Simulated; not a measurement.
**What a change does: single-point calculation on C**

System: C (P6₃/mmc, 4 atoms in the cell).
Method of run 1: Kohn-Sham DFT of a periodic cell, HSE06 form with a typed share of exact exchange, built-in PAW, no spin polarisation.

The structure derives from an entry of the Crystallography Open Database. Text and figures count atoms from 1; the logs count them from 0 in places.

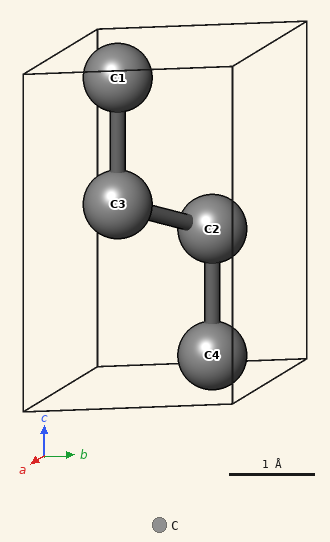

The structure (ball-and-stick view of the cell of the calculation, seen slightly off an axis; atoms are numbered from 1 in the order of the input). An atom can appear more than once, as a periodic image. Near neighbours in the periodic cell (some may lie outside the picture): C has 4 C at 1.54 Å.

**Input file, run 1**
```yaml
crystal:
  lattice:
    - [2.5221, 0.0, 0.0]
    - [-1.26105, 2.1842026709, 0.0]
    - [0.0, 0.0, 4.1186]
  atoms:
    - { symbol: C, position: [0.6666666667, 0.3333333333, 0.9375] }
    - { symbol: C, position: [0.3333333333, 0.6666666667, 0.4375] }
    - { symbol: C, position: [0.6666666667, 0.3333333333, 0.5625] }
    - { symbol: C, position: [0.3333333333, 0.6666666667, 0.0625] }
hamiltonian:
  xc:
    exchange: pbe
    correlation: pbe
    exx: { coeff: 0.15, omega: 0.2078699 }
  pseudopotentials: { kind: paw }
kpoints:
  mp_grid: { grid: [7, 7, 4] }
scf:
  occupations: { method: fermi_dirac, width: 0.05 }
output:
  forces: true
  stress: true
  eigenvalues: true
```

Launched with:
```bash
dft run input.yaml --threads 2 --pin off --max-ram 5632MiB --backend cpu --events-out ev --progress --plain --runs-dir out
```

Hardware: 2 threads of Arm Neoverse V2, 24 GiB of memory available, shared host.

**Output, shortened to warnings, some set-up lines, iterations and results (run 1)**
```
Warning: output.stress: scf.convergence.dr2_threshold = 1e-7 eV (the SCF's general default) is looser than the 4e-10 eV advised for a printed stress (1e-10 eV for each atom of the cell: 4). What an SCF threshold leaves in a stress goes as its square root, and in the free energy as the threshold itself, and one threshold admits the most on a small cell: of the crystals measured, under no hybrid …
Warning: output.stress: scf.exx.energy_threshold = 1e-6 eV is looser than the 4e-8 eV advised for a stress under a hybrid functional (1e-8 eV for each atom of the cell: 4). Every SCF of the exchange loop can meet its threshold on dr2 while the loop round them stops early: no threshold on dr2 bounds what that leaves in the stress. Set scf.exx.energy_threshold to 4e-8 eV or tighter. The threshold …
Basis set: ecut = 420 eV, 451 PW (Γ), exchange–correlation on 36×36×60 points (8 copies of the dense FFT grid, shifted against one another)
Symmetry: 24 space group operations
k-points: 24 of 196
Initial density: superposition of atomic densities (neutral atoms: chi_scale 0, normalization atom), corrected by the library's trained network
[...]
SCF iter   1: F=—  HF=-1003.106809 eV  |F-HF|=—  |Δ(HF+E_count)|=         —  Δρ=3.80e-3  dr2=1.56e-3  ethr=1.77e-3  ⟨swp⟩=6.2  Hψ=1366  notcnv=0
SCF iter   2: F=-1003.106733 eV  HF=-1003.106691 eV  |F-HF|=4.24e-5  |Δ(HF+E_count)|=   1.18e-4  Δρ=1.69e-3  dr2=2.41e-4  ethr=9.76e-6  ⟨swp⟩=3.3  Hψ=597  notcnv=0  defer=8
SCF 1 stopped early in 2 iterations: F = -1003.106733 eV  dr2 = 2.41e-4
SCF iter   1: F=—  HF=-1003.267426 eV  |F-HF|=—  |Δ(HF+E_count)|=         —  Δρ=6.52e-3  dr2=4.32e-3  ethr=1.51e-5  ⟨swp⟩=5.9  Hψ=1200  notcnv=0
SCF iter   2: F=—  HF=-1003.265918 eV  |F-HF|=—  |Δ(HF+E_count)|=   1.51e-3  Δρ=2.72e-3  dr2=6.26e-4  ethr=1.51e-5  ⟨swp⟩=2.0  Hψ=480  notcnv=0
SCF iter   3: F=—  HF=-1003.266598 eV  |F-HF|=—  |Δ(HF+E_count)|=   6.80e-4  Δρ=4.50e-4  dr2=1.44e-5  ethr=8.57e-8  ⟨swp⟩=2.9  Hψ=1169  notcnv=0  defer=1
SCF iter   4: F=—  HF=-1003.266595 eV  |F-HF|=—  |Δ(HF+E_count)|=   3.15e-6  Δρ=1.09e-4  dr2=1.36e-6  ethr=8.57e-8  ⟨swp⟩=2.0  Hψ=484  notcnv=0
SCF iter   5: F=-1003.266602 eV  HF=-1003.266602 eV  |F-HF|=2.38e-7  |Δ(HF+E_count)|=   7.45e-6  Δρ=3.37e-5  dr2=1.90e-7  ethr=5.66e-9  ⟨swp⟩=3.7  Hψ=806  notcnv=0  defer=1
SCF 2 stopped early in 5 iterations: F = -1003.266602 eV  dr2 = 1.90e-7
SCF iter   1: F=—  HF=-1003.266617 eV  |F-HF|=—  |Δ(HF+E_count)|=         —  Δρ=2.89e-5  dr2=8.95e-8  ethr=8.70e-8  ⟨swp⟩=4.9  Hψ=807  notcnv=0
SCF iter   2: F=—  HF=-1003.266617 eV  |F-HF|=—  |Δ(HF+E_count)|=   2.31e-8  Δρ=6.00e-6  dr2=2.81e-9  ethr=5.28e-10  ⟨swp⟩=3.0  Hψ=623  notcnv=0
SCF iter   3: F=-1003.266617 eV  HF=-1003.266617 eV  |F-HF|=5.00e-10  |Δ(HF+E_count)|=   2.24e-8  Δρ=2.40e-6  dr2=8.11e-10  ethr=1.06e-11  ⟨swp⟩=4.1  Hψ=825  notcnv=0  defer=3
SCF 3 converged in 3 iterations: F = -1003.266617 eV  dr2 = 8.11e-10
  Residual-converged pass: ⟨swp⟩=2.9  Hψ=565  notcnv=0  max |occ|·‖R‖ = 6.1e-7 eV (tolerance 6.3e-7 eV)  dr2=8.09e-10  dr2_onsite=2.83e-11  max |Δocc| = 0.0e0
hybrid outer 2: dexx = +3.255e-8 eV, tail = 2.10e-9 eV, Δε = 1.15e-3 eV (about 3.18e-5 eV left of the loop's levels), ΔF = 3.68e-5 eV/Å (tail 1.11e-4)
hybrid SCF converged: 2 outer / 8 inner (+2 warm-up), last move |dexx| = 3.26e-8 eV, tail = 2.10e-9 eV
Stability not checked: this state was not tested for a lower state beside it, because the functional holds exact exchange (a hybrid, or Hartree-Fock), whose exchange loop this test does not read (fock_operator; see scf.lower_state_search)
Free energy (F): -1003.266617 eV
Frozen-core exchange: fock
Harris-Foulkes:  -1003.266617 eV  (|F-HF|=5.00e-10)
Internal energy: -1003.266617 eV  (E = F + TS)
E sigma→0 (E₀):  -1003.266617 eV
Fermi energy:    15.444444 eV
--- Per-component energies (eV) ---
  E_band       = 55.268676
  E_kinetic    = 368.601907
  E_local      = -244.802085  (includes V_loc(G=0)·N_el)
  E_nonlocal   = 105.407872
  E_hartree    = 54.169881
  E_xc         = -172.715156
  E_vxc        = -213.218914  (∫ρ·V_xc dr)
  E_exx        = -21.943222  (= α·E_x^exact, valence–valence)
  E_paw        = -397.053944  (= ΣΔE_a)
  E_vpaw       = -25.173785  (= ΣTr[D̂ρ^β])
  E_aug_tail   = 0.000033  (compensation charges beyond the density's cutoff)
  E_ewald      = -694.890322
  E_core_change = -0.041583  (= ΣΔE_core)
  E_smearing   = -0.000000  (= −TS)
  E_closure    = 0.000000  (closes the sum)
  Σ components = -1003.266617   (vs F -1003.266617, Δ=0.00e0)
--- Forces (eV/Å), atoms counted from 1 ---
  atom   1  C     -0.00000000     0.00000000    -0.02878226
  atom   2  C     -0.00000000    -0.00000000    -0.02878226
  atom   3  C     -0.00000000     0.00000000     0.02878226
  atom   4  C     -0.00000000    -0.00000000     0.02878226
  max |Σ_I F_I| component: 1.57e-16 eV/Å
--- Stress (GPa, compression-positive) ---
      -11.192536      -0.000000       0.000000
       -0.000000     -11.192536       0.000000
        0.000000       0.000000      13.919669
  P = ⅓ Tr σ = -2.8218 GPa (-28.218 kbar)
```

Run 2 used a changed input.

**The two runs side by side**

| quantity | run 1 | run 2 |
| --- | --- | --- |
| outcome | converged | converged |
| free energy per atom (eV) | −250.8167 | −250.8859 |
| gap on the mesh (eV) | 4.43 | 5.32 |
| pressure (GPa) | −2.82 | −10.51 |
| largest force (eV/Å) | 0.029 | 0.017 |
| SCF iterations | 10 | 13 |
| irreducible k-points | 24 | 24 |
| plane waves at Γ | 451 | 451 |
| wall time (shared host) | 6.7 s | 7.1 s |

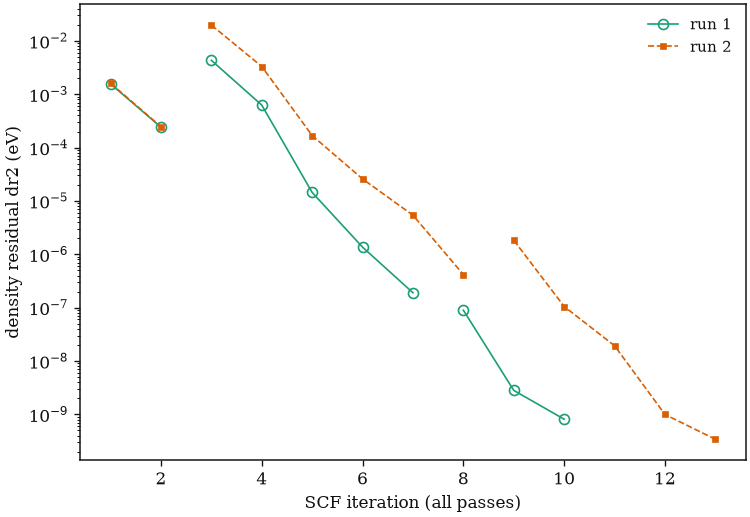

Convergence of the two runs: density residual dr2 against the SCF iteration. A break in a curve parts two SCF passes. Run 1 takes 10 iterations in all, and run 2 takes 13.

What was changed in the input?

The change (lines with − go, lines with + come):
```diff
-    exx: { coeff: 0.15, omega: 0.2078699 }
+    exx: { coeff: 0.35, omega: 0.2078699 }
```

The total energies belong to different methods, so their difference says nothing on which is more stable or more accurate. The gap on the mesh goes from 4.43 to 5.32 eV. The pressure goes from −2.82 to −10.51 GPa. The SCF takes 13 iterations against 10.

**Output, shortened to warnings, some set-up lines, iterations and results (run 2)**
```
Warning: output.stress: scf.convergence.dr2_threshold = 1e-7 eV (the SCF's general default) is looser than the 4e-10 eV advised for a printed stress (1e-10 eV for each atom of the cell: 4). What an SCF threshold leaves in a stress goes as its square root, and in the free energy as the threshold itself, and one threshold admits the most on a small cell: of the crystals measured, under no hybrid …
Warning: output.stress: scf.exx.energy_threshold = 1e-6 eV is looser than the 4e-8 eV advised for a stress under a hybrid functional (1e-8 eV for each atom of the cell: 4). Every SCF of the exchange loop can meet its threshold on dr2 while the loop round them stops early: no threshold on dr2 bounds what that leaves in the stress. Set scf.exx.energy_threshold to 4e-8 eV or tighter. The threshold …
Basis set: ecut = 420 eV, 451 PW (Γ), exchange–correlation on 36×36×60 points (8 copies of the dense FFT grid, shifted against one another)
Symmetry: 24 space group operations
k-points: 24 of 196
Initial density: superposition of atomic densities (neutral atoms: chi_scale 0, normalization atom), corrected by the library's trained network
[...]
SCF iter   1: F=—  HF=-1003.105755 eV  |F-HF|=—  |Δ(HF+E_count)|=         —  Δρ=3.84e-3  dr2=1.61e-3  ethr=1.77e-3  ⟨swp⟩=6.2  Hψ=1366  notcnv=0
SCF iter   2: F=-1003.105654 eV  HF=-1003.105615 eV  |F-HF|=3.85e-5  |Δ(HF+E_count)|=   1.40e-4  Δρ=1.70e-3  dr2=2.46e-4  ethr=1.01e-5  ⟨swp⟩=3.2  Hψ=596  notcnv=0  defer=8
SCF 1 stopped early in 2 iterations: F = -1003.105654 eV  dr2 = 2.46e-4
SCF iter   1: F=—  HF=-1003.542886 eV  |F-HF|=—  |Δ(HF+E_count)|=         —  Δρ=1.41e-2  dr2=1.98e-2  ethr=1.54e-5  ⟨swp⟩=6.1  Hψ=1308  notcnv=0
SCF iter   2: F=—  HF=-1003.534423 eV  |F-HF|=—  |Δ(HF+E_count)|=   8.46e-3  Δρ=5.81e-3  dr2=3.31e-3  ethr=1.54e-5  ⟨swp⟩=3.0  Hψ=768  notcnv=0
[... 6 lines ...]
SCF iter   2: F=—  HF=-1003.543417 eV  |F-HF|=—  |Δ(HF+E_count)|=   5.93e-7  Δρ=2.90e-5  dr2=1.05e-7  ethr=1.09e-8  ⟨swp⟩=3.0  Hψ=651  notcnv=0
SCF iter   3: F=—  HF=-1003.543417 eV  |F-HF|=—  |Δ(HF+E_count)|=   5.58e-7  Δρ=1.17e-5  dr2=1.93e-8  ethr=1.97e-10  ⟨swp⟩=4.1  Hψ=872  notcnv=0  defer=1
SCF iter   4: F=—  HF=-1003.543417 eV  |F-HF|=—  |Δ(HF+E_count)|=   8.98e-9  Δρ=1.36e-6  dr2=9.94e-10  ethr=1.04e-10  ⟨swp⟩=3.0  Hψ=612  notcnv=0
SCF iter   5: F=-1003.543417 eV  HF=-1003.543417 eV  |F-HF|=1.87e-10  |Δ(HF+E_count)|=   9.74e-9  Δρ=1.51e-6  dr2=3.41e-10  ethr=1.00e-12  ⟨swp⟩=4.0  Hψ=827  notcnv=0
SCF 3 converged in 5 iterations: F = -1003.543417 eV  dr2 = 3.41e-10
  Residual-converged pass: ⟨swp⟩=2.0  Hψ=455  notcnv=0  max |occ|·‖R‖ = 6.3e-7 eV (tolerance 6.3e-7 eV)  dr2=3.41e-10  dr2_onsite=3.58e-12  max |Δocc| = 0.0e0
hybrid outer 2: dexx = +1.262e-6 eV, tail = 5.60e-8 eV, Δε = 3.77e-3 eV (about 1.11e-4 eV left of the loop's levels), ΔF = 6.03e-4 eV/Å (tail 2.56e-4)
hybrid SCF converged: 2 outer / 11 inner (+2 warm-up), last move |dexx| = 1.26e-6 eV, tail = 5.60e-8 eV
Stability not checked: this state was not tested for a lower state beside it, because the functional holds exact exchange (a hybrid, or Hartree-Fock), whose exchange loop this test does not read (fock_operator; see scf.lower_state_search)
Free energy (F): -1003.543418 eV
Frozen-core exchange: fock
Harris-Foulkes:  -1003.543418 eV  (|F-HF|=1.87e-10)
Internal energy: -1003.543418 eV  (E = F + TS)
E sigma→0 (E₀):  -1003.543418 eV
Fermi energy:    15.392692 eV
--- Per-component energies (eV) ---
  E_band       = 36.213823
  E_kinetic    = 367.828873
  E_local      = -242.085529  (includes V_loc(G=0)·N_el)
  E_nonlocal   = 103.717496
  E_hartree    = 53.704878
  E_xc         = -143.070364
  E_vxc        = -174.788331  (∫ρ·V_xc dr)
  E_exx        = -51.268965  (= α·E_x^exact, valence–valence)
  E_paw        = -397.383674  (= ΣΔE_a)
  E_vpaw       = -23.330308  (= ΣTr[D̂ρ^β])
  E_aug_tail   = 0.000033  (compensation charges beyond the density's cutoff)
  E_ewald      = -694.890322
  E_core_change = -0.095845  (= ΣΔE_core)
  E_smearing   = -0.000000  (= −TS)
  E_closure    = 0.000000  (closes the sum)
  Σ components = -1003.543418   (vs F -1003.543418, Δ=-1.14e-13)
--- Forces (eV/Å), atoms counted from 1 ---
  atom   1  C     -0.00000000     0.00000000    -0.01667027
  atom   2  C      0.00000000    -0.00000000    -0.01667027
  atom   3  C      0.00000000     0.00000000     0.01667027
  atom   4  C      0.00000000    -0.00000000     0.01667027
  max |Σ_I F_I| component: 1.11e-16 eV/Å
--- Stress (GPa, compression-positive) ---
      -19.021731       0.000000       0.000000
        0.000000     -19.021731       0.000000
        0.000000       0.000000       6.510701
  P = ⅓ Tr σ = -10.5109 GPa (-105.109 kbar)
```

For both runs: Warnings: the exchange loop's threshold is looser than advised for the stress; the SCF threshold is looser than advised for the printed stress.
